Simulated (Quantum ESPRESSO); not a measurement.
## Electronic-structure run, with input and output: Tc (part 2 of 2)

The same run, continued: Tc (P6₃/mmc, 2 atoms in the cell); Kohn-Sham DFT of a periodic cell, PBE, GBRV 1.5 PBE, no spin polarisation (Quantum ESPRESSO 7.5); cutoff 612.26 eV, 11×11×6 k-mesh, fermi-dirac of 0.05 eV. The structure derives from an entry of the Crystallography Open Database.

Geometry of the input (Å; fractional positions):
```
2.7400  0.0000  0.0000
-1.3700  2.3729  0.0000
0.0000  0.0000  4.3980
Tc 0.6667  0.3333  0.7500
Tc 0.3333  0.6667  0.2500
```

## What the program printed, continued
```
   -44.0660 -43.8587 -16.5994 -15.9029 -15.7198 -15.7122 -15.4795 -15.4527
    16.5279  18.0686  20.0785  20.7840  21.3332  21.9252  22.1882  22.3768
    22.5027  22.8282  25.6250  29.2450  33.5454  38.5683

          k = 0.0000 0.3244 0.1604 (   995 PWs)   bands (ev):

   -44.0523 -43.8729 -16.5411 -15.8780 -15.7743 -15.6969 -15.4953 -15.4865
    16.7592  18.2023  20.1401  20.4358  21.0644  21.6786  22.0962  22.5076
    22.8497  23.0957  25.5304  28.2105  34.8185  38.2758

          k = 0.0000 0.3244 0.3209 (   989 PWs)   bands (ev):

   -44.0148 -43.9112 -16.3813 -15.9443 -15.7905 -15.6548 -15.5737 -15.5384
    17.3865  18.4875  19.7255  20.2838  20.5878  21.6146  21.7389  22.1859
    23.5977  23.9946  25.1559  26.6125  36.8346  38.0084

          k = 0.0000 0.3244-0.4813 (   992 PWs)   bands (ev):

   -43.9632 -43.9632 -16.1619 -16.1619 -15.6856 -15.6856 -15.5968 -15.5968
    18.1863  18.1863  19.7142  19.7142  21.0809  21.0809  21.8118  21.8118
    24.4593  24.4593  25.1939  25.1939  37.8949  37.8949

          k = 0.0000 0.4866 0.0000 (   992 PWs)   bands (ev):

   -44.0082 -43.8391 -16.4586 -16.1674 -15.9757 -15.7915 -15.5248 -15.5224
    17.4612  18.1755  19.4712  20.1564  21.2822  21.4341  22.0810  23.3409
    23.4732  23.8785  25.8391  31.4981  33.2456  36.8692

          k = 0.0000 0.4866 0.1604 (   988 PWs)   bands (ev):

   -43.9970 -43.8505 -16.4595 -16.1091 -16.0171 -15.7738 -15.5414 -15.5408
    17.4876  18.3322  19.4839  20.1124  20.9642  21.5600  22.2590  23.4379
    23.6531  23.7219  25.6802  29.7648  34.7687  37.1884

          k = 0.0000 0.4866 0.3209 (   986 PWs)   bands (ev):

   -43.9663 -43.8817 -16.4220 -16.1826 -15.9138 -15.7252 -15.6100 -15.5907
    17.6757  18.5913  19.1686  20.0590  20.9809  21.9208  22.0737  23.0737
    23.9941  24.3839  25.2276  27.5882  36.2833  38.2775

          k = 0.0000 0.4866-0.4813 (   986 PWs)   bands (ev):

   -43.9241 -43.9241 -16.3218 -16.3218 -15.7427 -15.7427 -15.6583 -15.6583
    18.1245  18.1245  19.5752  19.5752  21.5376  21.5376  22.4618  22.4618
    24.6006  24.6006  25.7326  25.7326  37.8370  37.8370

          k = 0.0000 0.6487 0.0000 (   986 PWs)   bands (ev):

   -43.9495 -43.8260 -16.4087 -16.2999 -16.2015 -15.8615 -15.6200 -15.5635
    17.6214  18.1096  18.5324  20.8983  21.0495  21.7585  21.7623  24.6228
    25.0452  25.1560  25.9679  32.7877  33.5171  34.3269

          k = 0.0000 0.6487 0.1604 (   979 PWs)   bands (ev):

   -43.9413 -43.8343 -16.5007 -16.2801 -16.1299 -15.8419 -15.6160 -15.5839
    17.5291  17.9180  19.1543  20.0155  21.2612  21.6911  22.7128  24.6754
    24.7400  25.0219  25.8095  30.6353  34.4259  35.4656

          k = 0.0000 0.6487 0.3209 (   980 PWs)   bands (ev):

   -43.9188 -43.8570 -16.5501 -16.4018 -15.9243 -15.7883 -15.6440 -15.6393
    17.4169  18.0645  19.0632  19.6637  21.8696  22.0155  23.4648  23.8441
    24.8992  25.0559  25.5090  28.2772  35.0928  36.7691

          k = 0.0000 0.6487-0.4813 (   984 PWs)   bands (ev):

   -43.8880 -43.8880 -16.5104 -16.5104 -15.7481 -15.7481 -15.7142 -15.7142
    17.6990  17.6990  19.2790  19.2790  22.7889  22.7889  22.9230  22.9230
    25.1882  25.1882  26.3002  26.3002  36.1820  36.1820

          k = 0.0000 0.8109 0.0000 (   974 PWs)   bands (ev):

   -43.9089 -43.8238 -16.5508 -16.3321 -16.1741 -15.9021 -15.7078 -15.5885
    17.3768  18.0466  18.1197  20.8421  21.5839  21.6565  22.1606  25.5180
    25.9318  26.0234  27.3177  30.6023  34.0924  34.8786

          k = 0.0000 0.8109 0.1604 (   972 PWs)   bands (ev):

   -43.9032 -43.8294 -16.6046 -16.3995 -16.0701 -15.8815 -15.6852 -15.6100
    17.3762  17.5332  18.9843  20.0529  21.0809  22.1282  23.3627  25.3020
    25.6349  26.0046  26.9106  29.9401  33.9197  35.0225

          k = 0.0000 0.8109 0.3209 (   976 PWs)   bands (ev):

   -43.8876 -43.8450 -16.6561 -16.5291 -15.8882 -15.8251 -15.6749 -15.6684
    17.1753  17.7339  18.9849  19.3999  21.7740  22.6119  24.1386  24.9437
    25.6850  25.9125  25.9198  28.5159  34.0265  34.8423

          k = 0.0000 0.8109-0.4813 (   972 PWs)   bands (ev):

   -43.8663 -43.8663 -16.6302 -16.6302 -15.7472 -15.7472 -15.7412 -15.7412
    17.4340  17.4340  19.0458  19.0458  22.8460  22.8460  23.9916  23.9916
    25.8015  25.8015  26.9422  26.9422  34.4183  34.4183

          k = 0.1405 0.2433 0.0000 (   999 PWs)   bands (ev):

   -44.0792 -43.8640 -16.6301 -15.8229 -15.7377 -15.6166 -15.4813 -15.4383
    16.2800  17.9553  20.1344  21.2693  21.4662  21.8275  21.9832  22.0145
    22.6879  22.7938  25.5144  28.6514  33.6168  38.4431

          k = 0.1405 0.2433 0.1604 (  1003 PWs)   bands (ev):

   -44.0651 -43.8786 -16.5642 -15.8006 -15.7491 -15.6513 -15.4962 -15.4722
    16.5373  18.0797  20.1995  20.6876  21.2075  21.6234  21.9835  22.3038
    22.9360  23.0245  25.4521  27.7590  34.8539  37.9823

          k = 0.1405 0.2433 0.3209 (   992 PWs)   bands (ev):

   -44.0261 -43.9185 -16.3830 -15.8890 -15.7395 -15.6513 -15.5478 -15.5360
    17.2328  18.3362  19.9523  20.3290  20.6023  21.4999  21.7456  21.9921
    23.6631  23.8866  25.1391  26.3468  36.9502  37.6561

          k = 0.1405 0.2433-0.4813 (   986 PWs)   bands (ev):

   -43.9725 -43.9725 -16.1339 -16.1339 -15.6590 -15.6590 -15.5837 -15.5837
    18.0770  18.0770  19.8121  19.8121  21.0385  21.0385  21.6795  21.6795
    24.4700  24.4700  25.0718  25.0718  37.6938  37.6938

          k = 0.1405 0.4055 0.0000 (   993 PWs)   bands (ev):

   -44.0294 -43.8456 -16.5118 -16.0377 -15.9266 -15.7317 -15.5343 -15.4963
    17.2315  18.4171  19.7060  19.9800  21.2551  21.3193  22.4528  22.6273
    23.0383  23.7705  25.6794  30.7726  33.3883  38.1031

          k = 0.1405 0.4055 0.1604 (   988 PWs)   bands (ev):

   -44.0172 -43.8581 -16.4809 -16.0049 -15.9480 -15.7424 -15.5537 -15.5111
    17.3782  18.5695  19.6555  19.9122  20.9328  21.5564  22.0737  22.8089
    23.4297  23.6996  25.5765  29.3336  34.8376  38.2244

          k = 0.1405 0.4055 0.3209 (   981 PWs)   bands (ev):

   -43.9839 -43.8920 -16.3890 -16.0889 -15.8665 -15.7294 -15.6035 -15.5693
    17.7887  18.9705  19.1566  20.1062  20.5040  21.4767  21.8915  22.7482
    23.9731  24.2297  25.2161  27.3336  36.7001  38.5262

          k = 0.1405 0.4055-0.4813 (   988 PWs)   bands (ev):

   -43.9381 -43.9381 -16.2469 -16.2469 -15.7414 -15.7414 -15.6363 -15.6363
    18.3965  18.3965  19.6633  19.6633  20.8443  20.8443  22.3012  22.3012
    24.6079  24.6079  25.5828  25.5828  38.1539  38.1539

          k = 0.1405 0.5677 0.0000 (   990 PWs)   bands (ev):

   -43.9708 -43.8296 -16.3600 -16.2866 -16.1238 -15.8429 -15.5873 -15.5819
    17.9617  18.2671  18.9107  20.1322  20.9700  21.4959  22.0169  23.6411
    24.3103  25.2109  25.8076  32.9048  33.1992  35.3977

          k = 0.1405 0.5677 0.1604 (   981 PWs)   bands (ev):

   -43.9614 -43.8391 -16.4419 -16.2140 -16.1008 -15.8377 -15.6181 -15.5688
    17.8105  18.3796  19.1579  19.9252  20.9871  21.5974  22.1223  23.6214
    24.5272  24.8125  25.8357  30.5801  34.8802  36.1374

          k = 0.1405 0.5677 0.3209 (   988 PWs)   bands (ev):

   -43.9357 -43.8651 -16.4720 -16.3089 -15.9306 -15.7992 -15.6732 -15.5952
    17.7597  18.5357  19.0389  20.0320  21.0559  21.7807  22.2590  23.4411
    24.5792  25.0397  25.6815  28.2055  35.9134  37.8366

          k = 0.1405 0.5677-0.4813 (   984 PWs)   bands (ev):

   -43.9005 -43.9005 -16.4188 -16.4188 -15.7959 -15.7959 -15.6743 -15.6743
    18.0518  18.0518  19.5760  19.5760  21.5898  21.5898  22.6513  22.6513
    25.2572  25.2572  26.1998  26.1998  37.2678  37.2678

          k = 0.1405 0.7298 0.0000 (   978 PWs)   bands (ev):

   -43.9196 -43.8234 -16.4771 -16.2730 -16.2094 -15.9216 -15.6815 -15.6275
    17.7301  18.2271  18.3300  20.7922  21.0211  21.6489  22.0114  24.9219
    25.3561  25.8752  26.8843  32.0108  33.9964  34.6921

          k = 0.1405 0.7298 0.1604 (   978 PWs)   bands (ev):

   -43.9131 -43.8299 -16.5384 -16.3449 -16.0941 -15.8994 -15.6855 -15.6238
    17.6143  17.9164  19.1301  19.9370  20.9686  22.0545  22.6009  24.7553
    25.3383  25.5327  26.8692  30.8326  33.9328  35.6289

          k = 0.1405 0.7298 0.3209 (   978 PWs)   bands (ev):

   -43.8956 -43.8475 -16.5923 -16.4684 -15.9426 -15.8195 -15.7322 -15.6230
    17.4449  18.1090  19.0079  19.7022  21.2299  22.5084  23.2964  23.9024
    25.0416  25.9445  26.6763  28.8804  34.4491  35.9585

          k = 0.1405 0.7298-0.4813 (   980 PWs)   bands (ev):

   -43.8715 -43.8715 -16.5667 -16.5667 -15.8366 -15.8366 -15.6838 -15.6838
    17.7158  17.7158  19.2769  19.2769  22.2552  22.2552  23.3159  23.3159
    25.6424  25.6424  27.2945  27.2945  35.2863  35.2863

          k = 0.1405 0.8920 0.0000 (   970 PWs)   bands (ev):

   -43.8969 -43.8246 -16.5476 -16.3285 -16.1338 -15.9498 -15.7381 -15.6425
    17.5859  17.9929  18.3223  20.7473  21.4793  21.5000  22.2348  25.6591
    25.7099  25.8947  28.2953  30.1483  34.4065  34.9897

          k = 0.1405 0.8920 0.1604 (   969 PWs)   bands (ev):

   -43.8920 -43.8294 -16.5954 -16.3962 -16.0610 -15.9106 -15.7275 -15.6446
    17.4986  17.7209  19.0779  20.0221  20.8065  22.3251  22.9457  25.2245
    25.6733  25.8460  27.9449  29.8727  34.2783  35.0283

          k = 0.1405 0.8920 0.3209 (   975 PWs)   bands (ev):

   -43.8788 -43.8426 -16.6458 -16.5259 -15.9506 -15.7970 -15.7686 -15.6375
    17.3127  17.9481  18.9988  19.5694  21.1473  22.9594  23.5523  24.2589
    25.5894  26.0141  27.3696  29.0952  34.1431  34.4906

          k = 0.1405 0.8920-0.4813 (   980 PWs)   bands (ev):

   -43.8607 -43.8607 -16.6236 -16.6236 -15.8530 -15.8530 -15.6835 -15.6835
    17.5928  17.5928  19.1539  19.1539  22.2871  22.2871  23.9565  23.9565
    25.6110  25.6110  28.0372  28.0372  34.2075  34.2075

          k = 0.2809 0.4866 0.0000 (   981 PWs)   bands (ev):

   -43.9784 -43.8312 -16.3810 -16.1644 -16.1595 -15.8128 -15.6332 -15.5689
    18.1927  18.8737  19.1241  19.2004  20.8002  21.3907  22.2135  23.0342
    24.2996  25.2481  25.6636  32.7381  33.3502  36.4775

          k = 0.2809 0.4866 0.1604 (   983 PWs)   bands (ev):

   -43.9686 -43.8411 -16.4184 -16.1837 -16.0669 -15.8404 -15.6503 -15.5594
    18.1847  18.7478  19.2634  19.3701  20.9325  21.3807  21.8962  23.1500
    24.5863  24.7502  25.8474  30.5957  35.1089  37.1119

          k = 0.2809 0.4866 0.3209 (   986 PWs)   bands (ev):

   -43.9419 -43.8682 -16.4290 -16.2665 -15.9023 -15.8509 -15.6871 -15.5821
    18.2048  18.5718  19.6077  19.7660  20.8126  21.0860  21.7697  23.2591
    24.5771  25.0788  25.8404  28.2417  36.6011  37.7970

          k = 0.2809 0.4866-0.4813 (   982 PWs)   bands (ev):

   -43.9051 -43.9051 -16.3693 -16.3693 -15.8277 -15.8277 -15.6615 -15.6615
    18.3517  18.3517  20.0720  20.0720  20.5170  20.5170  22.4568  22.4568
    25.4340  25.4340  26.2081  26.2081  37.9885  37.9885

          k = 0.2809 0.6487 0.0000 (   979 PWs)   bands (ev):

   -43.9258 -43.8234 -16.3587 -16.2439 -16.2299 -15.9379 -15.7204 -15.6664
    18.4260  18.5538  18.7510  19.8610  20.5973  21.7726  21.8488  23.8155
    25.3509  25.6438  26.9471  33.3295  34.0693  34.7453

          k = 0.2809 0.6487 0.1604 (   979 PWs)   bands (ev):

   -43.9189 -43.8302 -16.4321 -16.3246 -16.0713 -15.9540 -15.7442 -15.6272
    18.1624  18.7146  18.9742  19.6702  20.9177  21.5926  21.9015  23.8345
    25.0213  25.6091  27.1476  31.5592  34.3148  35.3679

          k = 0.2809 0.6487 0.3209 (   984 PWs)   bands (ev):

   -43.9002 -43.8490 -16.4984 -16.4074 -15.9873 -15.8940 -15.7545 -15.6046
    18.0278  18.5932  19.1561  20.2401  20.6368  21.4687  22.1052  23.4576
    24.7939  26.0180  27.3119  29.3211  35.2565  36.5453

          k = 0.2809 0.6487-0.4813 (   990 PWs)   bands (ev):

   -43.8747 -43.8747 -16.4844 -16.4844 -15.9274 -15.9274 -15.6595 -15.6595
    18.1868  18.1868  19.8076  19.8076  21.1476  21.1476  22.4868  22.4868
    25.8117  25.8117  27.7364  27.7364  36.4628  36.4628

          k = 0.2809 0.8109 0.0000 (   974 PWs)   bands (ev):

   -43.8873 -43.8257 -16.4715 -16.2699 -16.1010 -16.0409 -15.7681 -15.7632
    18.0432  18.2792  18.8187  20.6206  20.6654  21.3812  22.2847  24.8265
    25.6294  25.6513  28.5709  31.0826  33.5886  34.9191

          k = 0.2809 0.8109 0.1604 (   973 PWs)   bands (ev):

   -43.8832 -43.8298 -16.5110 -16.3441 -16.1100 -15.9380 -15.8167 -15.6895
    17.8626  18.4254  19.2307  19.8558  20.6432  21.8842  22.4040  24.7453
    25.0299  25.8376  28.6704  30.8732  34.2217  34.4350

          k = 0.2809 0.8109 0.3209 (   984 PWs)   bands (ev):

   -43.8719 -43.8411 -16.5632 -16.4666 -16.0726 -15.9053 -15.7599 -15.6310
    17.7973  18.6550  19.0333  20.1645  20.2615  22.1086  22.7970  23.6999
    25.0511  25.9894  28.8698  30.1876  34.2086  35.3958

          k = 0.2809 0.8109-0.4813 (   980 PWs)   bands (ev):

   -43.8564 -43.8564 -16.5522 -16.5522 -15.9920 -15.9920 -15.6524 -15.6524
    18.0942  18.0942  19.5456  19.5456  21.3533  21.3533  23.1167  23.1167
    25.5922  25.5922  29.3871  29.3871  34.6890  34.6890

          k = 0.4214 0.7298 0.0000 (   976 PWs)   bands (ev):

   -43.8836 -43.8263 -16.3942 -16.2670 -16.0881 -16.0593 -15.8626 -15.7732
    18.0859  18.9316  19.2073  19.8596  20.5464  21.3387  22.3176  24.2720
    25.4985  25.6514  28.6668  31.8863  32.6395  35.2459

          k = 0.4214 0.7298 0.1604 (   977 PWs)   bands (ev):

   -43.8797 -43.8301 -16.4010 -16.3739 -16.1164 -15.9807 -15.8610 -15.7058
    18.1646  18.9499  19.3764  19.4419  21.0419  21.0721  22.2665  24.3098
    24.8619  25.8375  28.9177  31.7554  33.2048  34.4467

          k = 0.4214 0.7298 0.3209 (   986 PWs)   bands (ev):

   -43.8692 -43.8406 -16.4754 -16.4477 -16.1359 -15.9910 -15.7455 -15.6325
    18.3093  18.6966  19.4624  19.8385  20.6167  21.3109  22.2320  23.4292
    24.9285  25.9932  29.3422  30.9376  34.4865  34.5623

          k = 0.4214 0.7298-0.4813 (   986 PWs)   bands (ev):

   -43.8549 -43.8549 -16.4959 -16.4959 -16.0724 -16.0724 -15.6430 -15.6430
    18.4516  18.4516  19.8178  19.8178  20.9030  20.9030  22.5171  22.5171
    25.6326  25.6326  29.9612  29.9612  35.5370  35.5371

          k = 0.4214 0.8920 0.0000 (   972 PWs)   bands (ev):

   -43.8599 -43.8353 -16.4086 -16.1999 -16.1696 -15.9914 -15.9255 -15.8568
    17.9623  19.0488  19.2435  20.0665  20.6766  21.0269  22.5741  24.8316
    25.2973  25.4435  29.9702  30.6196  31.7406  36.5968

          k = 0.4214 0.8920 0.1604 (   977 PWs)   bands (ev):

   -43.8582 -43.8369 -16.4157 -16.2881 -16.2447 -15.9649 -15.8668 -15.7654
    18.1114  19.1124  19.1952  19.7812  20.7437  21.1205  22.5401  24.7232
    24.9100  25.4245  30.3460  30.7600  32.3374  35.9930

          k = 0.4214 0.8920 0.3209 (   987 PWs)   bands (ev):

   -43.8537 -43.8414 -16.4679 -16.4170 -16.2316 -16.0432 -15.7141 -15.6596
    18.3901  19.0326  19.3308  19.5213  20.7834  21.1577  22.5244  23.4717
    25.1199  25.5243  31.0100  31.1482  33.7459  35.0369

          k = 0.4214 0.8920-0.4813 (   986 PWs)   bands (ev):

   -43.8475 -43.8475 -16.4842 -16.4842 -16.1430 -16.1430 -15.6364 -15.6364
    18.6564  18.6564  19.5896  19.5896  20.9172  20.9172  22.7069  22.7069
    25.3803  25.3803  31.4261  31.4261  34.4786  34.4786

     the Fermi energy is    22.6990 ev

!    total energy              =    -348.55635491 Ry
     estimated scf accuracy    <          3.1E-11 Ry
     smearing contrib. (-TS)   =      -0.00125366 Ry
     internal energy E=F+TS    =    -348.55510125 Ry

     The total energy is F=E-TS. E is the sum of the following terms:
     one-electron contribution =     -45.15249350 Ry
     hartree contribution      =      44.08396598 Ry
     xc contribution           =     -64.13261853 Ry
     ewald contribution        =    -283.35395520 Ry

     convergence has been achieved in   9 iterations

     negative rho (up, down):  2.642E-01 0.000E+00

     Forces acting on atoms (cartesian axes, Ry/au):

     atom    1 type  1   force =    -0.00000000   -0.00000000    0.00000000
     atom    2 type  1   force =     0.00000000    0.00000000    0.00000000

     Total force =     0.000000     Total SCF correction =     0.000000

     Computing stress (Cartesian axis) and pressure

     negative rho (up, down):  2.642E-01 0.000E+00
          total   stress  (Ry/bohr**3)                   (kbar)     P=       24.56
   0.00016824   0.00000000  -0.00000000           24.75        0.00       -0.00
   0.00000000   0.00016824   0.00000000            0.00       24.75        0.00
  -0.00000000   0.00000000   0.00016447           -0.00        0.00       24.19

=------------------------------------------------------------------------------=
   JOB DONE.
=------------------------------------------------------------------------------=
```

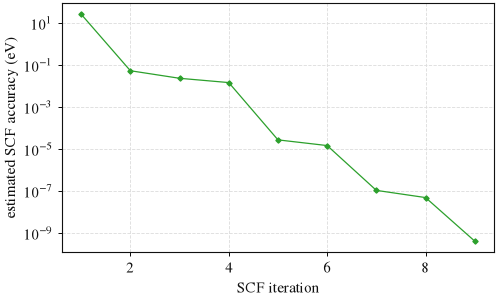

*Convergence of the self-consistent field: estimated SCF accuracy against the iteration.*

The field takes 9 iterations in all.

The PBE band structure behind this (2 atoms in its input) took 29 s on one thread of AMD EPYC 7B13 (Zen 3). The host was shared with other jobs.
